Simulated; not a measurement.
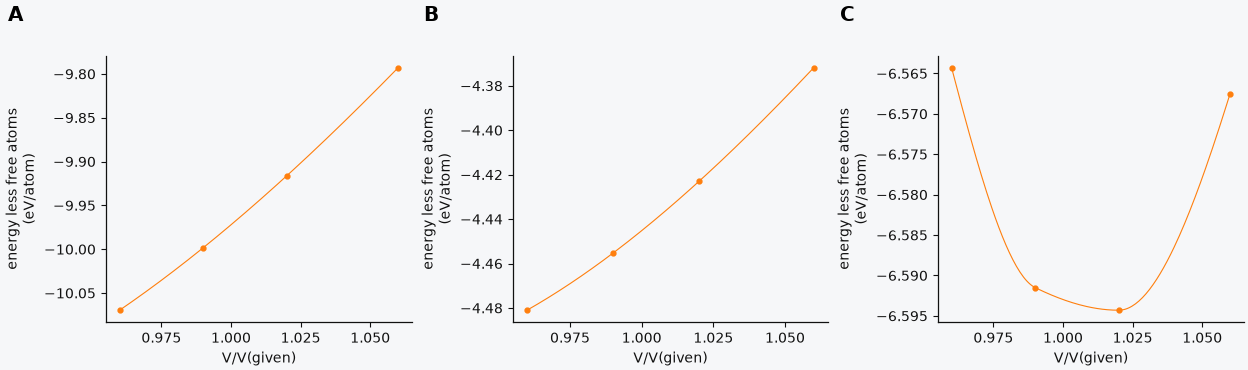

Each panel shows the energy less free atoms against V/V(given) for one of these solids: AgPt₃, Pm-3m (No. 221), 14.8 Å³/atom; Cu₂Se, F-43m (No. 216), 16.6 Å³/atom; Nb₃Si, Pm-3m (No. 221), 18.8 Å³/atom.

Computed with an electronic-structure code: periodic Kohn-Sham DFT of a crystal at fixed atoms, scaled to the stated factor times the given cell; pressure positive in compression, energy less spherical unpolarised free atoms. Level: LDA.

> Which panel belongs to which solid?

A is Nb₃Si (energy less free atoms from −10.0696 eV/atom to −9.7930 eV/atom); B is Cu₂Se (energy less free atoms from −4.4810 eV/atom to −4.3719 eV/atom); C is AgPt₃ (energy less free atoms from −6.5943 eV/atom to −6.5643 eV/atom).

For AgPt₃, limits of the calculation: no spin-orbit coupling on heavy atoms.

For Cu₂Se, limits of the calculation: the volumes run don't bracket the minimum of the energy, so any equilibrium value is extrapolated.

For Nb₃Si, limits of the calculation: the volumes run don't bracket the minimum of the energy, so any equilibrium value is extrapolated.

Timing: 12 timed runs behind this (inputs of 3 to 4 atoms) took 39 s to 2.4 min of wall time each (median 1.9 min), on one thread of Arm Neoverse V1 or Arm Neoverse V2. The hosts were shared, so the times are rough. The program was a development build.
